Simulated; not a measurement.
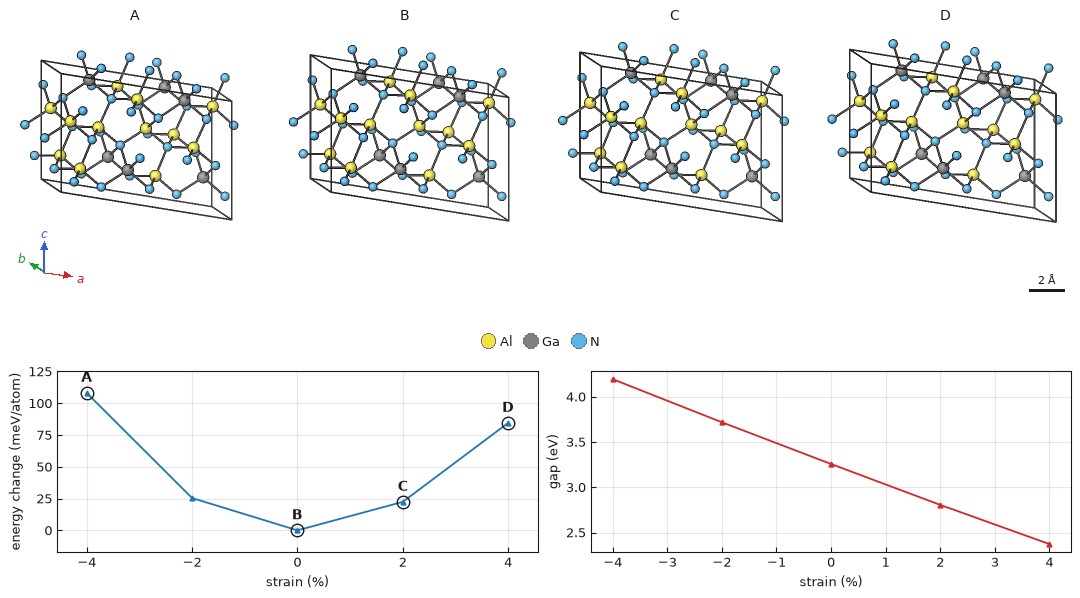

Members of a series of calculations on a crystal of Al₂GaN₃ (set up in Cm), marked on the first curve. The picture is a ball-and-stick view of the conventional cell (2 times the calculation's cell), seen slightly off an axis. Lengths and directions refer to the drawn axes.

All numbers below come from DFT PBEsol, scalar-relativistic, plane waves, PAW. Settings: plane-wave cutoff 420 eV; k-point mesh 8 × 8 × 4; occupations gaussian; smearing width 0.02 eV; no spin polarisation.

Q: Describe the series.

A: Equal strain along all axes, cell held, atoms relaxed. A (strain −4.0 %): energy change 108 meV/atom, volume 9.53 Å³ per atom, gap 4.19 eV. B (strain 0.0 %): energy change 0.0 meV/atom, volume 10.77 Å³ per atom, gap 3.26 eV. C (strain 2.0 %): energy change 22.4 meV/atom, volume 11.43 Å³ per atom, gap 2.81 eV. D (strain 4.0 %): energy change 84.5 meV/atom, volume 12.11 Å³ per atom, gap 2.37 eV. The rest compares A with D. Cell: a 11.027 → 11.946 Å (+8.3 %), b 3.010 → 3.261 Å (+8.3 %), c 7.125 → 7.719 Å (+8.3 %). Volume +27.1 %. Some distances before and after: Al–N 1.825 → 1.966 to 1.988 Å, Ga–N 1.860 → 2.007 to 2.023 Å, Ga–N 1.879 → 2.034 Å.

Wall-clock times with 12 atoms in the input, where recorded: PBEsol single point, 27 s; PBEsol relaxation (4 runs), 99 s to 1.9 min each. They ran on 2 threads of AMD EPYC 7R43 (Zen 3). The times give a sense of scale, and aren't a controlled comparison. The hosts were shared, and the program was a development build.
